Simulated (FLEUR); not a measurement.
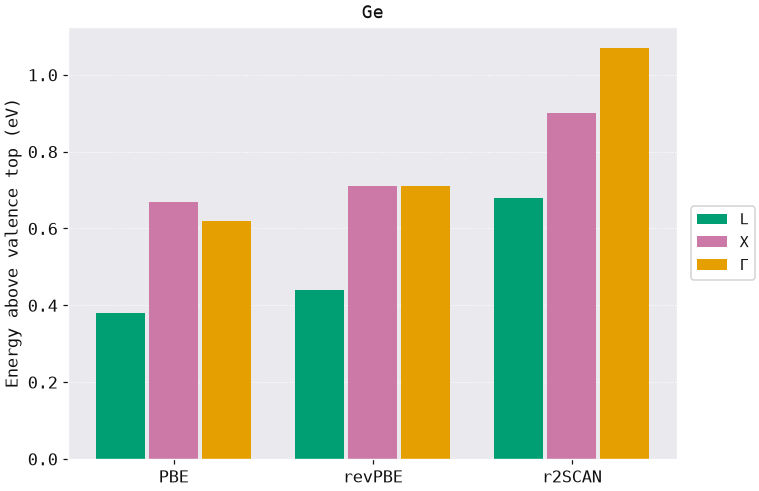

Lowest conduction level at each named k point, counted from the valence-band top at Γ, by several methods on one cell of diamond-type Ge, space group Fd-3m, 2 atoms in the primitive cell, volume scaled by a factor 0.94; cubic a = 5.542 Å. All runs are without spin-orbit coupling and carry no moments.

| method | program | L (eV) | X (eV) | Γ (eV) |
| --- | --- | --- | --- | --- |
| PBE | FLEUR | 0.38 | 0.67 | 0.62 |
| revPBE | FLEUR | 0.44 | 0.71 | 0.71 |
| r2SCAN | FLEUR | 0.68 | 0.90 | 1.07 |

Estimate the SCAN values. It was run as: SCAN, all-electron, 8×8×8 k mesh, Fermi-Dirac smearing of 0.05 eV (FLEUR MaX-R8.1 (later development tree)).

SCAN gives 0.53 eV at L, 0.82 eV at X and 0.79 eV at Γ, which is +0.15 eV from PBE at L.

Does SCAN shift these levels rigidly from PBE?

The shifts are +0.15 eV at L, +0.15 eV at X and +0.17 eV at Γ, and at points that aren't plotted +0.17 eV (K) and +0.27 eV (W): over the named points that both runs hold, a spread of 0.12 eV on a mean of 0.18 eV, so one shift describes them only roughly.

How do the methods rank at L?

From low to high: PBE 0.38, revPBE 0.44, SCAN 0.53, r2SCAN 0.68 eV.

Settings. PBE: all-electron, 8×8×8 k mesh, Fermi-Dirac smearing of 0.05 eV (FLEUR MaX-R8.1 (later development tree)). revPBE: all-electron, 8×8×8 k mesh, Fermi-Dirac smearing of 0.05 eV (FLEUR MaX-R8.1 (later development tree)). r2SCAN: all-electron, 8×8×8 k mesh, Fermi-Dirac smearing of 0.05 eV (FLEUR).

These are four of the 24 methods that were run on this cell. Spin-orbit coupling is left out, which matters for Ge. LDA, GGA and most meta-GGA functionals understate gaps. SCAN and r2SCAN: the meta-GGA is that of a development version, with a GGA for the radial functions and cores and without core tails.

Wall time of the runs with 2 atoms in the input: revPBE equation of state, 20 s; PBE equation of state, 39 s; SCAN equation of state, 49 s; r2SCAN equation of state, 56 s. They ran on one thread of various Arm Neoverse and Intel Xeon processors. Launch command: `inpgen -f crystal.txt -profile fastHighL; fleur_MPI`. Each time covers all that its run computed. The hosts were shared with other jobs.
